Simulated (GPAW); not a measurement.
System: CuNi (space group R-3m).

Computed with GPAW 26.7.0: PAW DFT in plane waves, on a grid or in atomic orbitals, collinear spins; energies at scaled volumes of the given cell, shape and fractions fixed, counted from the fit's minimum, third-order Birch-Murnaghan fit. All runs: collinear spin.

- k mesh: 8×8×8
- occupations: Fermi–Dirac
- smearing width: 0.05 eV
- wave cutoff: 600 eV

Settings that differ: PBEsol: potentials PAW-data-sets-made-by gpaw-setup-for-the-functional; LDA: potentials GPAW-PAW-data-sets-(gpaw-data-1.2.1).

Predict the energy against volume, with one curve for each functional. The cases: PBEsol; LDA.

The fitted equilibrium volumes, smallest first, are LDA 10.488, PBEsol 10.911 Å³/atom. The fitted bulk moduli, smallest first, are PBEsol 199.3, LDA 222.8 GPa.

PBEsol:
```tsv
volume (Å³/atom)	energy (meV/atom)
10.18	35.40
10.39	16.90
10.61	5.51
10.83	0.43
11.04	0.95
11.26	6.46
11.48	16.38
```

LDA:
```tsv
volume (Å³/atom)	energy (meV/atom)
10.18	6.84
10.39	0.61
10.61	0.95
10.83	7.10
11.04	18.38
11.26	34.21
11.48	54.03
```

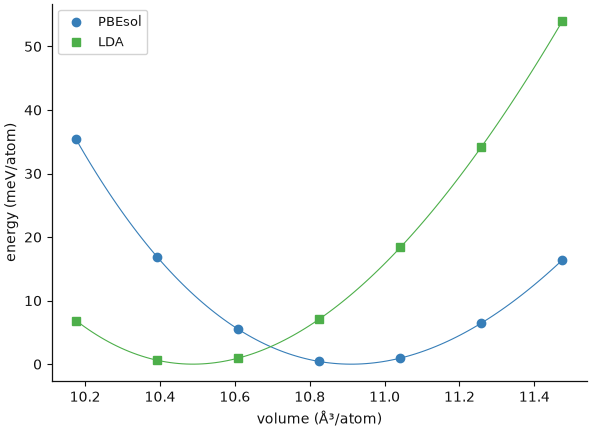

Keep in mind: coarse k mesh; nickel data set pressure off other codes; the atomic fractions, and in a volume scan the shape, are frozen while scaling, which makes layered, chain and framework solids too stiff.

Wall-clock times with 2 atoms in the input: LDA equation of state, 3.7 min; PBEsol equation of state, 3.9 min. They ran on 4 MPI ranks of Arm Neoverse V2. This isn't a like-for-like benchmark. The hosts were shared, so the times are rough.
